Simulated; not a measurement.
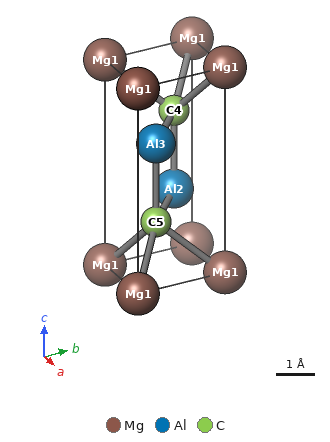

**Figure 1.** The starting structure (ball-and-stick view of the cell of the calculation, seen slightly off an axis; atoms are numbered from 1 in the order of the input). An atom can appear more than once, as a periodic image.

## Run report: MgAl2C2, geometry relaxation (part 1 of 2)

MgAl2C2 (P-3m1, 5 atoms in the cell), computed with DFT LDA, scalar-relativistic, plane waves, PAW, no spin polarisation.

The structure derives from an entry of the Crystallography Open Database. It belongs to a series of runs on one base structure; here: volume × 0.98, shape and atoms relaxed. Figures and captions count atoms from 1; the log counts them from 0 in places.

## Input file
```yaml
crystal:
  lattice:
    - [3.3245634805, 0.0, 0.0]
    - [-1.6622817403, 2.8791564306, 0.0]
    - [0.0, 0.0, 5.666830833]
  atoms:
    - { symbol: Mg, position: [0.0, 0.0, 0.0] }
    - { symbol: Al, position: [0.3333333333, 0.6666666667, 0.3495036925] }
    - { symbol: Al, position: [0.6666666667, 0.3333333333, 0.6504963075] }
    - { symbol: C, position: [0.3333333333, 0.6666666667, 0.7310792029] }
    - { symbol: C, position: [0.6666666667, 0.3333333333, 0.2689207971] }
basis:
  ecutwfc: 420
kpoints:
  mp_grid: { grid: [12, 12, 6] }
hamiltonian:
  xc: lda
scf:
  occupations: { method: fixed }
output:
  forces: true
  stress: true
  eigenvalues: true
  write_density: true
  write_potential: true
  elf: true
  volumetric_format: npy
relax:
  adjacent_minimum: "off"
  f_tol: 0.001
  max_steps: 60
  cell: { stress_tol: 0.01, fix: [volume] }
```

Run on 1 thread of Arm Neoverse V2, 24 GiB of memory available, shared host.

Launch command:
```bash
dft run input.yaml --threads 1 --pin off --max-ram 3072MiB --backend cpu --events-out ev --progress --plain --runs-dir out
```

## The program's output
```
Engine: dft, aarch64-unknown-linux-gnu
Pseudopotentials: kind: paw
Pseudopotential: Mg, paw, valence charge 10, recommended cutoff 420 eV (normal), Mg.paw
Pseudopotential: Al, paw, valence charge 3, recommended cutoff 420 eV (normal), Al.paw
Pseudopotential: C, paw, valence charge 4, recommended cutoff 420 eV (normal), C.paw
Functional definition: SPW92
  exchange = slater_x
  correlation = pw_c
Crystal: 5 atoms, lattice volume = 54.243 Å³
Basis set: ecut = 420 eV, 1075 PW (Γ)
Bands: 17, of which v1, the nominal top of the filled ones, is band 12 counted from 1 (11 counted from 0)
Symmetry: 12 space group operations
Space group: P-3m1 (ITA 164), of the structure as read, at distance tolerance 3.8e-5 Å
k-points: 100 of 864
Non-local potential: Mg, projectors of the file, l = 0: 3, l = 1: 2, l = 2: 1
Non-local potential: Al, projectors of the file, l = 0: 2, l = 1: 2, l = 2: 1
Non-local potential: C, projectors of the file, l = 0: 2, l = 1: 2, l = 2: 1
PAW form: soft (Blöchl's): semilocal exchange-correlation on the pseudo side does not see the compensation charge
PAW frozen core: Mg, regenerated for the run's functional, and the local potential with it (the file was generated under x = pbe(κ = 0.804, μ = 0.2195149727645171), c = pbe(β = 0.06672455060314922))
PAW frozen core: Al, regenerated for the run's functional, and the local potential with it (the file was generated under x = pbe(κ = 0.804, μ = 0.2195149727645171), c = pbe(β = 0.06672455060314922))
PAW frozen core: C, regenerated for the run's functional, and the local potential with it (the file was generated under x = pbe(κ = 0.804, μ = 0.2195149727645171), c = pbe(β = 0.06672455060314922))
PAW one-centre angular grid: Mg, 110 points (default); XC on 64 Gauss nodes
PAW one-centre angular grid: Al, 110 points (default); XC on 64 Gauss nodes
PAW one-centre angular grid: C, 110 points (default); XC on 64 Gauss nodes
Initial density: superposition of atomic densities (neutral atoms: chi_scale 0, normalization atom), corrected by the library's trained network
Initial wavefunctions: pseudopotential atomic-orbital guess
Functional: x = slater, c = lda
SCF iter   1: F=—  HF=-3413.917103 eV  |F-HF|=—  |Δ(HF+E_count)|=         —  Δρ=6.86e-3  dr2=2.40e-2  ethr=1.77e-3  ⟨swp⟩=4.9  Hψ=8079  notcnv=0  defer=288
preconditioner: auto → none  [insulator: Δε(μ)=1.748 eV  Ē_g=10.504 eV  n_scr=10 (ndim 8)  ℏωp=20.2 eV  f_vac=0.000  ε∞_Penn≈4.7]
SCF iter   2: F=—  HF=-3413.907181 eV  |F-HF|=—  |Δ(HF+E_count)|=   9.92e-3  Δρ=3.22e-3  dr2=3.62e-3  ethr=9.99e-5  ⟨swp⟩=2.6  Hψ=3599  notcnv=0  defer=297
SCF iter   3: F=—  HF=-3413.905997 eV  |F-HF|=—  |Δ(HF+E_count)|=   1.18e-3  Δρ=1.16e-3  dr2=5.96e-4  ethr=1.51e-5  ⟨swp⟩=2.0  Hψ=2516  notcnv=0  defer=297
SCF iter   4: F=—  HF=-3413.905838 eV  |F-HF|=—  |Δ(HF+E_count)|=   1.59e-4  Δρ=5.04e-4  dr2=1.91e-4  ethr=2.48e-6  ⟨swp⟩=2.0  Hψ=2286  notcnv=0  defer=297
SCF iter   5: F=—  HF=-3413.905779 eV  |F-HF|=—  |Δ(HF+E_count)|=   5.91e-5  Δρ=1.34e-4  dr2=5.40e-6  ethr=7.96e-7  ⟨swp⟩=2.2  Hψ=2109  notcnv=0  defer=115
SCF iter   6: F=—  HF=-3413.905779 eV  |F-HF|=—  |Δ(HF+E_count)|=   1.82e-8  Δρ=2.27e-5  dr2=1.33e-7  ethr=2.25e-8  ⟨swp⟩=2.4  Hψ=2394  notcnv=0  defer=100
SCF iter   7: F=-3413.905779 eV  HF=-3413.905779 eV  |F-HF|=8.39e-10  |Δ(HF+E_count)|=   5.35e-9  Δρ=3.77e-6  dr2=3.29e-9  ethr=4.17e-10  ⟨swp⟩=12.6  Hψ=13381  notcnv=0
SCF 1 converged in 7 iterations: F = -3413.905779 eV  dr2 = 3.29e-9
  greatest PAW one-centre occupation: 1.000 electrons in one spin orbital (limit 2), on the Mg atom at site 0 (counted from 0), in its partial waves of l = 1
relax step   1: F+E_penalty+E_count = -3413.90577896 eV  Δ(F+E_penalty+E_count) = +0.000e0 eV  max|allowed force component| = 1.037e-1 eV/Å  Δτ_max = 0.0000 Å  P = +3.381 GPa  Ω = 54.243 Å³  fix = [volume]  reactions: volume +3.381 GPa  (7 SCF iters, dr2 threshold 1.00e-7 eV, accepted)
Initial density: handed on by an earlier stage of this run
Initial wavefunctions: those handed on with the density
iter 1 solved again at ethr=3.52e-6 eV; its pass at ethr=3.10e-3 eV (dr2=8.45e-4 eV) is discarded
SCF iter   1: F=—  HF=-3413.907237 eV  |F-HF|=—  |Δ(HF+E_count)|=         —  Δρ=9.05e-4  dr2=8.50e-4  ethr=3.52e-6  ⟨swp⟩=2.0  Hψ=8713  notcnv=0  defer=297
preconditioner: auto → none  [insulator: Δε(μ)=1.797 eV  Ē_g=10.526 eV  n_scr=10 (ndim 8)  ℏωp=20.2 eV  f_vac=0.000  ε∞_Penn≈4.7]
SCF iter   2: F=—  HF=-3413.907086 eV  |F-HF|=—  |Δ(HF+E_count)|=   1.51e-4  Δρ=4.02e-4  dr2=3.47e-4  ethr=3.52e-6  ⟨swp⟩=2.0  Hψ=2354  notcnv=0  defer=297
SCF iter   3: F=—  HF=-3413.906995 eV  |F-HF|=—  |Δ(HF+E_count)|=   9.11e-5  Δρ=2.19e-4  dr2=1.07e-5  ethr=1.44e-6  ⟨swp⟩=2.0  Hψ=2268  notcnv=0  defer=289
SCF iter   4: F=—  HF=-3413.906992 eV  |F-HF|=—  |Δ(HF+E_count)|=   2.85e-6  Δρ=4.57e-5  dr2=5.97e-7  ethr=4.47e-8  ⟨swp⟩=2.0  Hψ=2333  notcnv=0  defer=280
SCF iter   5: F=-3413.906992 eV  HF=-3413.906992 eV  |F-HF|=2.29e-9  |Δ(HF+E_count)|=   8.67e-8  Δρ=1.73e-5  dr2=4.81e-8  ethr=2.08e-9  ⟨swp⟩=12.2  Hψ=13278  notcnv=0
SCF 2 converged in 5 iterations: F = -3413.906992 eV  dr2 = 4.81e-8
relax step   2: F+E_penalty+E_count = -3413.90699199 eV  Δ(F+E_penalty+E_count) = -1.213e-3 eV  max|allowed force component| = 3.505e-2 eV/Å  Δτ_max = 0.0055 Å  P = +3.073 GPa  Ω = 54.243 Å³  energy of the carried Pulay correction = +3.286e-17 eV  fix = [volume]  reactions: volume +3.073 GPa  (5 SCF iters, dr2 threshold 5.00e-7 eV, accepted)
iter 1 solved again at ethr=3.30e-7 eV; its pass at ethr=3.10e-3 eV (dr2=7.93e-5 eV) is discarded
SCF iter   1: F=—  HF=-3413.907104 eV  |F-HF|=—  |Δ(HF+E_count)|=         —  Δρ=3.18e-4  dr2=8.23e-5  ethr=3.30e-7  ⟨swp⟩=1.0  Hψ=7398  notcnv=0  defer=107
preconditioner: auto → none  [insulator: Δε(μ)=1.795 eV  Ē_g=10.529 eV  n_scr=10 (ndim 8)  ℏωp=20.2 eV  f_vac=0.000  ε∞_Penn≈4.7]
SCF iter   2: F=—  HF=-3413.907091 eV  |F-HF|=—  |Δ(HF+E_count)|=   1.32e-5  Δρ=1.36e-4  dr2=3.28e-5  ethr=3.30e-7  ⟨swp⟩=2.0  Hψ=2144  notcnv=0  defer=120
SCF iter   3: F=—  HF=-3413.907081 eV  |F-HF|=—  |Δ(HF+E_count)|=   1.03e-5  Δρ=8.12e-5  dr2=1.18e-6  ethr=1.37e-7  ⟨swp⟩=2.0  Hψ=2076  notcnv=0  defer=100
SCF iter   4: F=-3413.907080 eV  HF=-3413.907080 eV  |F-HF|=1.98e-8  |Δ(HF+E_count)|=   2.30e-7  Δρ=1.70e-5  dr2=5.80e-8  ethr=3.20e-10  ⟨swp⟩=9.5  Hψ=13102  notcnv=0
SCF 3 converged in 4 iterations: F = -3413.907080 eV  dr2 = 5.80e-8
relax step   3: F+E_penalty+E_count = -3413.90708025 eV  Δ(F+E_penalty+E_count) = -8.826e-5 eV  max|allowed force component| = 1.509e-3 eV/Å  Δτ_max = 0.0022 Å  P = +2.996 GPa  Ω = 54.243 Å³  energy of the carried Pulay correction = -1.643e-17 eV  fix = [volume]  reactions: volume +2.996 GPa  (4 SCF iters, dr2 threshold 7.68e-8 eV, accepted)
iter 1 solved again at ethr=7.22e-10 eV; its pass at ethr=3.10e-3 eV (dr2=1.73e-7 eV) is discarded
SCF iter   1: F=—  HF=-3413.907081 eV  |F-HF|=—  |Δ(HF+E_count)|=         —  Δρ=2.56e-5  dr2=1.84e-7  ethr=7.22e-10  ⟨swp⟩=2.3  Hψ=7984  notcnv=0
preconditioner: auto → none  [insulator: Δε(μ)=1.796 eV  Ē_g=10.530 eV  n_scr=10 (ndim 8)  ℏωp=20.2 eV  f_vac=0.000  ε∞_Penn≈4.7]
SCF iter   2: F=—  HF=-3413.907080 eV  |F-HF|=—  |Δ(HF+E_count)|=   2.58e-8  Δρ=1.17e-5  dr2=4.75e-8  ethr=7.22e-10  ⟨swp⟩=2.0  Hψ=2293  notcnv=0
SCF iter   3: F=—  HF=-3413.907080 eV  |F-HF|=—  |Δ(HF+E_count)|=   7.26e-9  Δρ=6.87e-6  dr2=7.69e-9  ethr=1.98e-10  ⟨swp⟩=2.0  Hψ=2085  notcnv=0
SCF iter   4: F=—  HF=-3413.907080 eV  |F-HF|=—  |Δ(HF+E_count)|=  4.27e-10  Δρ=3.00e-6  dr2=1.86e-9  ethr=3.21e-11  ⟨swp⟩=2.0  Hψ=2082  notcnv=0
SCF iter   5: F=-3413.907080 eV  HF=-3413.907080 eV  |F-HF|=1.64e-11  |Δ(HF+E_count)|=  1.30e-10  Δρ=7.63e-7  dr2=6.37e-11  ethr=1.00e-12  ⟨swp⟩=6.7  Hψ=10051  notcnv=0
SCF 4 converged in 5 iterations: F = -3413.907080 eV  dr2 = 6.37e-11
relax step   4: F+E_penalty+E_count = -3413.90708047 eV  Δ(F+E_penalty+E_count) = -2.197e-7 eV  max|allowed force component| = 3.763e-4 eV/Å  Δτ_max = 0.0001 Å  P = +2.993 GPa  Ω = 54.243 Å³  energy of the carried Pulay correction = +3.286e-17 eV  fix = [volume]  reactions: volume +2.993 GPa  (5 SCF iters, dr2 threshold 1.42e-10 eV, accepted)
Initial wavefunctions: pseudopotential atomic-orbital guess (no wavefunctions were taken with the density)
iter 1 solved again at ethr=6.14e-8 eV; its pass at ethr=3.10e-3 eV (dr2=1.47e-5 eV) is discarded
SCF iter   1: F=—  HF=-3413.907115 eV  |F-HF|=—  |Δ(HF+E_count)|=         —  Δρ=1.00e-5  dr2=4.99e-9  ethr=6.14e-8  ⟨swp⟩=3.0  Hψ=12973  notcnv=0  defer=297
preconditioner: auto → none  [insulator: Δε(μ)=1.796 eV  Ē_g=10.531 eV  n_scr=10 (ndim 8)  ℏωp=20.2 eV  f_vac=0.000  ε∞_Penn≈4.7]
SCF iter   2: F=—  HF=-3413.907115 eV  |F-HF|=—  |Δ(HF+E_count)|=   3.74e-7  Δρ=5.05e-6  dr2=1.30e-9  ethr=2.08e-11  ⟨swp⟩=2.1  Hψ=2785  notcnv=0  defer=268
SCF iter   3: F=—  HF=-3413.907115 eV  |F-HF|=—  |Δ(HF+E_count)|=   3.70e-9  Δρ=8.53e-7  dr2=3.10e-10  ethr=5.43e-12  ⟨swp⟩=2.0  Hψ=2793  notcnv=0  defer=268
SCF iter   4: F=—  HF=-3413.907115 eV  |F-HF|=—  |Δ(HF+E_count)|=  8.59e-11  Δρ=2.10e-7  dr2=1.81e-11  ethr=1.29e-12  ⟨swp⟩=3.0  Hψ=2789  notcnv=0  defer=268
SCF iter   5: F=—  HF=-3413.907115 eV  |F-HF|=—  |Δ(HF+E_count)|=  1.05e-11  Δρ=1.07e-7  dr2=2.78e-12  ethr=1.00e-12  ⟨swp⟩=1.0  Hψ=1600  notcnv=0  defer=268
SCF iter   6: F=-3413.907115 eV  HF=-3413.907115 eV  |F-HF|=9.09e-13  |Δ(HF+E_count)|=  2.27e-12  Δρ=3.18e-8  dr2=2.71e-13  ethr=1.00e-12  ⟨swp⟩=9.9  Hψ=10180  notcnv=0
SCF 5 converged in 6 iterations: F = -3413.907115 eV  dr2 = 2.71e-13
relax step   5: F+E_penalty+E_count = -3413.90711481 eV  Δ(F+E_penalty+E_count) = -3.434e-5 eV  max|allowed force component| = 4.219e-4 eV/Å  Δτ_max = 0.0000 Å  P = +2.993 GPa  Ω = 54.243 Å³  fix = [volume]  reactions: volume +2.993 GPa  stress off target by 2.27e-2 GPa on what of the cell is left free  SCF on the basis re-selected at this cell (its energy is not comparable with the rows above)  (6 SCF iters)
basis re-selected at this cell: Δ(F+E_penalty+E_count) = -3.434e-5 eV, ΔP = -0.000 GPa vs the last step (what re-selecting the basis moved, of the pressure what is left beyond the Pulay correction that the steps carried, after the strain that the cell walked since its last selection, with what the two solves' SCF thresholds leave and, on support functions, any second-order correction that the steps lacked; it is no measure of the basis error at this ecutwfc). This SCF's stress stands 2.27e-2 GPa from its target on what of the cell is left free (relax.cell.stress_tol is 1.00e-2 GPa) and its largest allowed force component is 4.22e-4 eV/Å (relax.f_tol is 1.00e-3 eV/Å): not within both, so this SCF does not close the relaxation
iter 1 solved again at ethr=4.51e-10 eV; its pass at ethr=3.10e-3 eV (dr2=1.08e-7 eV) is discarded
SCF iter   1: F=—  HF=-3413.907115 eV  |F-HF|=—  |Δ(HF+E_count)|=         —  Δρ=1.69e-5  dr2=1.31e-7  ethr=4.51e-10  ⟨swp⟩=2.0  Hψ=8598  notcnv=0
SCF iter   2: F=—  HF=-3413.907115 eV  |F-HF|=—  |Δ(HF+E_count)|=   4.73e-8  Δρ=6.80e-6  dr2=1.72e-8  ethr=4.51e-10  ⟨swp⟩=2.0  Hψ=2369  notcnv=0
SCF iter   3: F=—  HF=-3413.907115 eV  |F-HF|=—  |Δ(HF+E_count)|=   5.29e-9  Δρ=2.64e-6  dr2=4.47e-9  ethr=7.18e-11  ⟨swp⟩=2.0  Hψ=2386  notcnv=0
SCF iter   4: F=-3413.907115 eV  HF=-3413.907115 eV  |F-HF|=1.68e-10  |Δ(HF+E_count)|=   1.21e-9  Δρ=5.85e-7  dr2=2.27e-10  ethr=5.37e-12  ⟨swp⟩=8.9  Hψ=10382  notcnv=0
SCF 6 converged in 4 iterations: F = -3413.907115 eV  dr2 = 2.27e-10
relax step   6: F+E_penalty+E_count = -3413.90711454 eV  Δ(F+E_penalty+E_count) = +2.725e-7 eV  max|allowed force component| = 2.070e-4 eV/Å  Δτ_max = 0.0000 Å  P = +2.987 GPa  Ω = 54.243 Å³  energy of the carried Pulay correction = -8.041e-7 eV  fix = [volume]  reactions: volume +2.987 GPa  (4 SCF iters, dr2 threshold 1.29e-9 eV, accepted)
iter 1 solved again at ethr=6.19e-8 eV; its pass at ethr=3.10e-3 eV (dr2=1.49e-5 eV) is discarded
SCF iter   1: F=—  HF=-3413.907112 eV  |F-HF|=—  |Δ(HF+E_count)|=         —  Δρ=9.83e-7  dr2=3.13e-10  ethr=6.19e-8  ⟨swp⟩=3.0  Hψ=12973  notcnv=0  defer=297
eigensolver tolerance schedule: the retry pair's looser diagonalisation over-reported the residual by 47426.27 of it (diagonalisation noise at 17.81 of the residual, at the tolerance the schedule requests for it); recorded, not acted on — ethr = c·dr2/N_el stays at c = 1.0e-1
preconditioner: auto → none  [insulator: Δε(μ)=1.795 eV  Ē_g=10.531 eV  n_scr=10 (ndim 8)  ℏωp=20.2 eV  f_vac=0.000  ε∞_Penn≈4.7]
SCF iter   2: F=—  HF=-3413.907112 eV  |F-HF|=—  |Δ(HF+E_count)|=   1.11e-7  Δρ=6.62e-7  dr2=1.91e-10  ethr=1.30e-12  ⟨swp⟩=3.2  Hψ=3728  notcnv=0  defer=269
SCF iter   3: F=—  HF=-3413.907112 eV  |F-HF|=—  |Δ(HF+E_count)|=  6.37e-11  Δρ=4.19e-7  dr2=2.52e-11  ethr=1.00e-12  ⟨swp⟩=2.2  Hψ=2130  notcnv=0  defer=269
SCF iter   4: F=—  HF=-3413.907112 eV  |F-HF|=—  |Δ(HF+E_count)|=  1.82e-12  Δρ=1.24e-7  dr2=2.22e-11  ethr=1.00e-12  ⟨swp⟩=2.1  Hψ=2541  notcnv=0  defer=269
SCF iter   5: F=-3413.907112 eV  HF=-3413.907112 eV  |F-HF|=4.55e-13  |Δ(HF+E_count)|=  5.91e-12  Δρ=5.66e-8  dr2=6.91e-13  ethr=1.00e-12  ⟨swp⟩=9.8  Hψ=11177  notcnv=0
SCF 7 converged in 5 iterations: F = -3413.907112 eV  dr2 = 6.91e-13
relax step   7: F+E_penalty+E_count = -3413.90711193 eV  Δ(F+E_penalty+E_count) = +2.612e-6 eV  max|allowed force component| = 2.188e-4 eV/Å  Δτ_max = 0.0000 Å  P = +2.987 GPa  Ω = 54.243 Å³  fix = [volume]  reactions: volume +2.987 GPa  stress off target by 1.03e-3 GPa on what of the cell is left free  SCF on the basis re-selected at this cell (its energy is not comparable with the rows above)  (5 SCF iters)
```

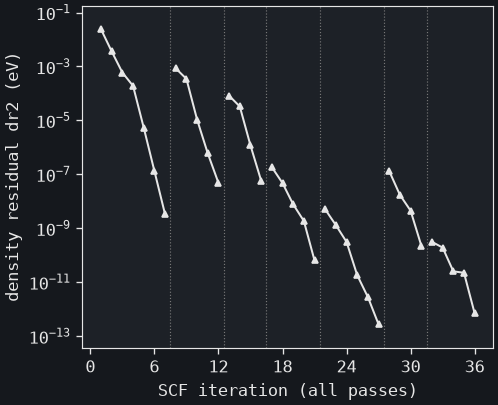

**Figure 2.** Convergence of the self-consistent field: density residual dr2 against the SCF iteration. The dotted lines part the SCF passes of the relaxation: geometry steps, rejected trials and re-solves on a re-selected basis. The 7 passes take 4 to 7 iterations each, 36 in all.

Time and hardware: the LDA fixed-volume relaxation behind this (5 atoms in its input) took 30 s of wall time on one thread of Arm Neoverse V2. The machine was shared, so the time is rough. The program was a development build.
